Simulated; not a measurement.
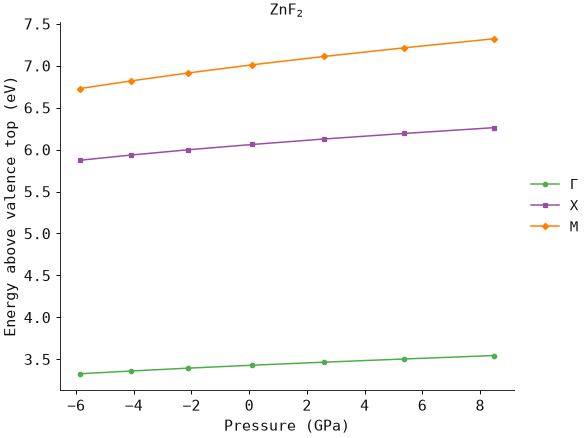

Lowest conduction level at each named k point, counted from the valence-band top at Γ.

System: rutile-type ZnF$_{2}$, space group P4_2/mnm (No. 136), 6 atoms in the cell. The cell is scaled at fixed shape and fractional positions. At 11.56 Å³/atom, a = 4.705 Å, c = 3.134 Å (tetragonal axes). Level of theory: PBEsol, all-electron LAPW, no spin polarisation, no spin-orbit coupling, 6×6×9 k mesh, Fermi-Dirac smearing of 0.05 eV.

How does each level move from −5.9 GPa to 8.5 GPa?

Γ rises by 0.21 eV, X rises by 0.39 eV and M rises by 0.59 eV.

What are the pressure coefficients?

Straight lines through the points have slopes of +15 at Γ, +27 at X and +41 at M (meV per GPa).

Which of these conduction levels is lowest, and does that change?

The lowest is the one at Γ, over the whole range, so among these points the gap stays direct.

The values:
| pressure | Γ (eV) | X (eV) | M (eV) | volume (Å³/atom) |
| --- | --- | --- | --- | --- |
| −5.9 GPa | 3.33 | 5.87 | 6.73 | 12.25 |
| −4.1 GPa | 3.36 | 5.94 | 6.82 | 12.02 |
| −2.1 GPa | 3.39 | 6.00 | 6.91 | 11.79 |
| 0.1 GPa | 3.43 | 6.06 | 7.01 | 11.56 |
| 2.6 GPa | 3.47 | 6.13 | 7.11 | 11.33 |
| 5.4 GPa | 3.50 | 6.19 | 7.21 | 11.10 |
| 8.5 GPa | 3.54 | 6.26 | 7.32 | 10.87 |

LDA, GGA and most meta-GGA functionals understate gaps.

Timing: 7 timed runs behind this (PBEsol single point; inputs of 6 atoms) took 24 to 26 s of wall time each (median 25 s), on 4 threads of Intel Xeon Platinum 8375C (Ice Lake). Launch command: `dft run input.yaml --threads 4 --pin off --max-ram 12288MiB --backend cpu --events-out ev --progress --plain --runs-dir out`. The hosts were shared with other jobs. The program was a development build.
